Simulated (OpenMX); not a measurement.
# ZrB2 (P6/mmm) in OpenMX: reference runs

Aim: a first look at ZrB2 with PBE, on the cell as given and on a disturbed one.

All numbers are computed with OpenMX 3.8.5; they aren't measurements. Logs are shortened: lines on timing, memory, paths and dates and some standing lists are left out, and cuts for length are marked.

## (1) The crystal as given

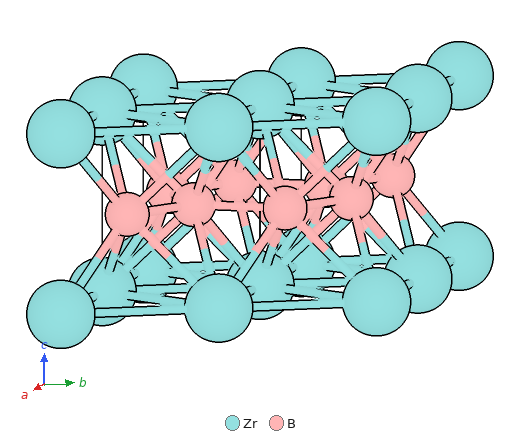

The structure, seen slightly off an axis (zirconium light teal, boron pink).

## (2) Single point, PBE

The input, ZrB2.dat:

```
System.CurrrentDirectory             ./
System.Name                          ZrB2
DATA.PATH                            ./DFT_DATA13
level.of.stdout                      1
level.of.fileout                     0
Species.Number                       2
<Definition.of.Atomic.Species
  Zr  Zr7.0-s3p2d2           Zr_PBE13
  B   B7.0-s2p2d1            B_PBE13
Definition.of.Atomic.Species>

Atoms.Number                         3
Atoms.SpeciesAndCoordinates.Unit     FRAC
<Atoms.SpeciesAndCoordinates
    1  Zr    0.0000000000    0.0000000000    0.0000000000   6.000  6.000
    2  B     0.6666666667    0.3333333333    0.5000000000   1.500  1.500
    3  B     0.3333333333    0.6666666667    0.5000000000   1.500  1.500
Atoms.SpeciesAndCoordinates>

Atoms.UnitVectors.Unit               Ang
<Atoms.UnitVectors
     3.1700000000    0.0000000000    0.0000000000
    -1.5850000000    2.7453005300    0.0000000000
     0.0000000000    0.0000000000    3.5330000000
Atoms.UnitVectors>

scf.XcType                           GGA-PBE
scf.SpinPolarization                 off
scf.ElectronicTemperature            580.226
scf.energycutoff                     400.0
scf.maxIter                          100
scf.EigenvalueSolver                 band
scf.Kgrid                            11 11 9
scf.Mixing.Type                      rmm-diisk
scf.Init.Mixing.Weight               0.05
scf.Min.Mixing.Weight                0.001
scf.Max.Mixing.Weight                0.3
scf.Mixing.History                   25
scf.Mixing.StartPulay                8
scf.criterion                        1.0e-8
scf.stress.tensor                    on
MD.Type                              nomd
```

Potentials or basis: OpenMX 2013 PBE set, Zr7.0-s3p2d2, B7.0-s2p2d1, grid cutoff 400 Ry.

Started as:

```
$ openmx ZrB2.dat -nt 1 > ZrB2.std
```

ZrB2.out:

```text
Required cutoff energy (Ryd) for 3D-grids = 400.0000
      Used cutoff energy (Ryd) for 3D-grids = 375.5106, 375.5106, 390.5830
  Num. of grids of a-, b-, and c-axes = 32, 32, 42

  Num.Grid1.    32
  Num.Grid2.    32
  Num.Grid3.    42

  Cell_Volume =    207.486240130957 (Bohr^3)
  GridVol     =      0.004824363842 (Bohr^3)
  Cell vectors (bohr) of the grid cell (gtv)
    gtv_a =  0.187200980744,  0.000000000000,  0.000000000000
    gtv_b = -0.093600490372,  0.162120804938,  0.000000000000
    gtv_c =  0.000000000000,  0.000000000000,  0.158961950420
    |gtv_a| =  0.187200980744
    |gtv_b| =  0.187200980744
    |gtv_c| =  0.158961950420

***********************************************************

***********************************************************
                  SCF history at MD= 1
***********************************************************

   SCF=   1  NormRD=  1.000000000000  Uele= -15.805078081344
   SCF=   2  NormRD=  1.148637296540  Uele= -15.843225209205
   SCF=   3  NormRD=  1.097228607555  Uele= -15.855157943580
   SCF=   4  NormRD=  0.538826770219  Uele= -15.989367688874
   SCF=   5  NormRD=  0.249459006902  Uele= -16.056059740649
   SCF=   6  NormRD=  0.153273780835  Uele= -16.067478718491
   SCF=   7  NormRD=  0.103891163421  Uele= -16.065201964936
   SCF=   8  NormRD=  0.071824518558  Uele= -16.061066544129
   SCF=   9  NormRD=  0.008941568692  Uele= -16.047792902643
   SCF=  10  NormRD=  0.002289188167  Uele= -16.050972681670
   SCF=  11  NormRD=  0.000070123198  Uele= -16.050482562680
   SCF=  12  NormRD=  0.000008133616  Uele= -16.050480115777
   SCF=  13  NormRD=  0.000000617097  Uele= -16.050477751593
   SCF=  14  NormRD=  0.000000087671  Uele= -16.050477555640
   SCF=  15  NormRD=  0.000000003117  Uele= -16.050477546979

***********************************************************
        Total energy (Hartree) at MD = 1
***********************************************************

  Uele.        -16.050477546979

  Ukin.         18.710256935050
  UH0.        -994.322938407467
  UH1.           0.020743889184
  Una.         -31.943429794710
  Unl.           8.571017648671
  Uxc0.         -5.087903384947
  Uxc1.         -5.087903384947
  Ucore.       954.791829515499
  Uhub.          0.000000000000
  Ucs.           0.000000000000
  Uzs.           0.000000000000
  Uzo.           0.000000000000
  Uef.           0.000000000000
  UvdW           0.000000000000
  Utot.        -54.348326983667

  Note:
[... 19 lines left out ...]
  (see also PRB 72, 045121(2005) for the energy contributions)

  Chemical potential (Hartree)      -0.260724514212

***********************************************************
           Eigenvalues (Hartree) of SCF KS-eq.
***********************************************************

   Chemical Potential (Hatree) =  -0.26072451421232
   Number of States            =  18.00000000000004
   Eigenvalues
              Up-spin           Down-spin

   kloop=0
   k1=  -0.45454 k2=  -0.45455 k3=  -0.44444

    1   -2.03907990550793  -2.03907990550793
    2   -1.25640068704543  -1.25640068704543
    3   -1.24966503707321  -1.24966503707321
    4   -1.23268047930635  -1.23268047930635
    5   -0.62047731252186  -0.62047731252186
    6   -0.52530360032731  -0.52530360032731
[... 8 lines left out ...]
   15    0.03286557354356   0.03286557354356
   16    0.12548433599393   0.12548433599393
   [... 29 higher levels ...]

   kloop=1
   k1=  -0.45454 k2=  -0.45455 k3=  -0.33333

    1   -2.03920009318572  -2.03920009318572
    2   -1.25688915103149  -1.25688915103149
    3   -1.24741277921655  -1.24741277921655
    4   -1.23312760624221  -1.23312760624221
    5   -0.61106359116110  -0.61106359116110
    6   -0.54168041980985  -0.54168041980985
[... 8 lines left out ...]
   15    0.04249261233489   0.04249261233489
   16    0.16028838330034   0.16028838330034
   [... 29 higher levels ...]

   [... 542 further k-points ...]

   kloop=544
   k1=   0.00000 k2=  -0.00000 k3=   0.00000

    1   -2.04408864448819  -2.04408864448819
    2   -1.24623646962949  -1.24623646962949
    3   -1.22443028593215  -1.22443028593215
    4   -1.22437290142763  -1.22437290142763
    5   -0.72808012202021  -0.72808012202021
    6   -0.35744028957240  -0.35744028957240
[... 8 lines left out ...]
   15   -0.06052958048194  -0.06052958048194
   16   -0.01934279236293  -0.01934279236293
   [... 29 higher levels ...]

***********************************************************
                   Mulliken populations
***********************************************************

  Total spin moment (muB)   0.000000000

                    Up spin      Down spin     Sum           Diff
      1   Zr      5.987900430  5.987900430  11.975800861   0.000000000
      2    B      1.506049785  1.506049785   3.012099570   0.000000000
      3    B      1.506049785  1.506049785   3.012099570   0.000000000

 Sum of MulP: up   =     9.00000 down          =     9.00000
              total=    18.00000 ideal(neutral)=    18.00000

  Decomposed Mulliken populations

    1   Zr          Up spin      Down spin     Sum           Diff
            multiple
  s           0    1.004645646  1.004645646   2.009291291   0.000000000
   sum over m      1.004645646  1.004645646   2.009291291   0.000000000
  s           1    0.238369575  0.238369575   0.476739150   0.000000000
   sum over m      0.238369575  0.238369575   0.476739150   0.000000000
  s           2    0.010571902  0.010571902   0.021143805   0.000000000
   sum over m      0.010571902  0.010571902   0.021143805   0.000000000
   sum over m+mul  1.253587123  1.253587123   2.507174245   0.000000000
  px          0    1.003885841  1.003885841   2.007771682   0.000000000
  py          0    1.003878317  1.003878317   2.007756635   0.000000000
  pz          0    1.005778667  1.005778667   2.011557334   0.000000000
   sum over m      3.013542825  3.013542825   6.027085651   0.000000000
  px          1    0.104482630  0.104482630   0.208965260   0.000000000
  py          1    0.104592852  0.104592852   0.209185704   0.000000000
  pz          1    0.145299763  0.145299763   0.290599527   0.000000000
   sum over m      0.354375246  0.354375246   0.708750491   0.000000000
   sum over m+mul  3.367918071  3.367918071   6.735836142   0.000000000
  d3z^2-r^2   0    0.253766196  0.253766196   0.507532392   0.000000000
  dx^2-y^2    0    0.290265977  0.290265977   0.580531953   0.000000000
  dxy         0    0.290705712  0.290705712   0.581411424   0.000000000
  dxz         0    0.273066133  0.273066133   0.546132266   0.000000000
  dyz         0    0.273019480  0.273019480   0.546038961   0.000000000
   sum over m      1.380823498  1.380823498   2.761646997   0.000000000
  d3z^2-r^2   1   -0.006577253 -0.006577253  -0.013154506   0.000000000
  dx^2-y^2    1   -0.001821810 -0.001821810  -0.003643619   0.000000000
  dxy         1   -0.001770630 -0.001770630  -0.003541260   0.000000000
  dxz         1   -0.002122254 -0.002122254  -0.004244507   0.000000000
  dyz         1   -0.002136315 -0.002136315  -0.004272631   0.000000000
   sum over m     -0.014428262 -0.014428262  -0.028856523   0.000000000
   sum over m+mul  1.366395237  1.366395237   2.732790474   0.000000000

    2    B          Up spin      Down spin     Sum           Diff
            multiple
  s           0    0.383964405  0.383964405   0.767928811   0.000000000
   sum over m      0.383964405  0.383964405   0.767928811   0.000000000
  s           1   -0.000100709 -0.000100709  -0.000201418   0.000000000
   sum over m     -0.000100709 -0.000100709  -0.000201418   0.000000000
   sum over m+mul  0.383863697  0.383863697   0.767727393   0.000000000
  px          0    0.368392182  0.368392182   0.736784365   0.000000000
  py          0    0.368240780  0.368240780   0.736481560   0.000000000
  pz          0    0.364083445  0.364083445   0.728166891   0.000000000
   sum over m      1.100716408  1.100716408   2.201432816   0.000000000
  px          1   -0.010009331 -0.010009331  -0.020018663   0.000000000
  py          1   -0.010029141 -0.010029141  -0.020058281   0.000000000
  pz          1   -0.019608525 -0.019608525  -0.039217050   0.000000000
   sum over m     -0.039646997 -0.039646997  -0.079293994   0.000000000
   sum over m+mul  1.061069411  1.061069411   2.122138822   0.000000000
  d3z^2-r^2   0    0.011493647  0.011493647   0.022987294   0.000000000
  dx^2-y^2    0    0.014767499  0.014767499   0.029534998   0.000000000
  dxy         0    0.014766578  0.014766578   0.029533157   0.000000000
  dxz         0    0.010047313  0.010047313   0.020094627   0.000000000
  dyz         0    0.010041640  0.010041640   0.020083280   0.000000000
   sum over m      0.061116677  0.061116677   0.122233355   0.000000000
   sum over m+mul  0.061116677  0.061116677   0.122233355   0.000000000

    3    B          Up spin      Down spin     Sum           Diff
            multiple
  s           0    0.383964405  0.383964405   0.767928811   0.000000000
   sum over m      0.383964405  0.383964405   0.767928811   0.000000000
  s           1   -0.000100709 -0.000100709  -0.000201418   0.000000000
   sum over m     -0.000100709 -0.000100709  -0.000201418   0.000000000
   sum over m+mul  0.383863697  0.383863697   0.767727393   0.000000000
  px          0    0.368392182  0.368392182   0.736784365   0.000000000
  py          0    0.368240780  0.368240780   0.736481560   0.000000000
  pz          0    0.364083445  0.364083445   0.728166891   0.000000000
   sum over m      1.100716408  1.100716408   2.201432816   0.000000000
  px          1   -0.010009331 -0.010009331  -0.020018663   0.000000000
  py          1   -0.010029141 -0.010029141  -0.020058281   0.000000000
  pz          1   -0.019608525 -0.019608525  -0.039217050   0.000000000
   sum over m     -0.039646997 -0.039646997  -0.079293994   0.000000000
   sum over m+mul  1.061069411  1.061069411   2.122138822   0.000000000
  d3z^2-r^2   0    0.011493647  0.011493647   0.022987294   0.000000000
  dx^2-y^2    0    0.014767499  0.014767499   0.029534998   0.000000000
  dxy         0    0.014766578  0.014766578   0.029533157   0.000000000
  dxz         0    0.010047313  0.010047313   0.020094627   0.000000000
  dyz         0    0.010041640  0.010041640   0.020083280   0.000000000
   sum over m      0.061116677  0.061116677   0.122233355   0.000000000
   sum over m+mul  0.061116677  0.061116677   0.122233355   0.000000000

***********************************************************
       xyz-coordinates (Ang) and forces (Hartree/Bohr)
***********************************************************

<coordinates.forces
  3
    1    Zr     0.00000   0.00000   0.00000   0.000000000036  0.000000000000  0.000000000000
    2     B     1.58500   0.91510   1.76650   0.000022723073  0.000135404902 -0.000000001414
    3     B    -0.00000   1.83020   1.76650  -0.000022723108 -0.000135404902  0.000000001414
coordinates.forces>

***********************************************************
       Fractional coordinates of the final structure
***********************************************************

     1     Zr     0.00000000000000   0.00000000000000   0.00000000000000
     2      B     0.66666666670000   0.33333333330000   0.50000000000000
     3      B     0.33333333330000   0.66666666670000   0.50000000000000
```

Run time: 2.3 min. Hardware: 1 thread of AMD EPYC 9R45 (Zen 5), shared host; peak memory 0.82 GiB.

What came out:

```yaml
Free_energy: -1478.8948 eV
Pressure: 2.0 GPa
Largest_force: 0.007 eV/Å
Band_gap_on_the_k_mesh: none (metal or under the smearing width)
Mulliken_charges: Zr +0.02; B -0.01 e
```

Forces in eV/Å, atoms in the order of the input:
```
Zr   0.000  0.000  0.000
B    0.001  0.007  0.000
B   -0.001 -0.007  0.000
```

Caveat: Mulliken charges move with the basis; the basis of atomic orbitals isn't converged, which shifts pressures, moduli and gaps.

## (3) Single point, PBE (atoms moved at random, drawn with an rms of 0.05 Å)

Changes to ZrB2.dat since step 2:

```diff
@@ -14,5 +14,5 @@
 <Atoms.SpeciesAndCoordinates
-    1  Zr    0.0000000000    0.0000000000    0.0000000000   6.000  6.000
-    2  B     0.6666666667    0.3333333333    0.5000000000   1.500  1.500
-    3  B     0.3333333333    0.6666666667    0.5000000000   1.500  1.500
+    1  Zr    0.0005520000    0.0210970000   -0.0087420000   6.000  6.000
+    2  B     0.6546680000    0.3300410000    0.4957830000   1.500  1.500
+    3  B     0.3421360000    0.6650570000    0.5141110000   1.500  1.500
 Atoms.SpeciesAndCoordinates>
```

Potentials or basis: OpenMX 2013 PBE set, Zr7.0-s3p2d2, B7.0-s2p2d1, grid cutoff 400 Ry.

Started as:

```
$ openmx ZrB2.dat -nt 1 > ZrB2.std
```

Wall time 2.4 min (1 thread of AMD EPYC 9R45 (Zen 5), shared host); peak memory 0.82 GiB.

It converged, with:

| Property | Result |
| --- | --- |
| Free energy | -1478.8062 eV |
| Pressure | 3.0 GPa |
| Largest force | 1.287 eV/Å |
| Band gap on the k mesh | none (metal or under the smearing width) |
| Mulliken charges | Zr +0.02; B -0.01 e |

Forces on the atoms (eV/Å):
```
Zr   0.387 -0.862  0.744
B    0.547  0.415  0.021
B   -0.933  0.449 -0.764
```

Caveat: Mulliken charges move with the basis; the basis of atomic orbitals isn't converged, which shifts pressures, moduli and gaps.
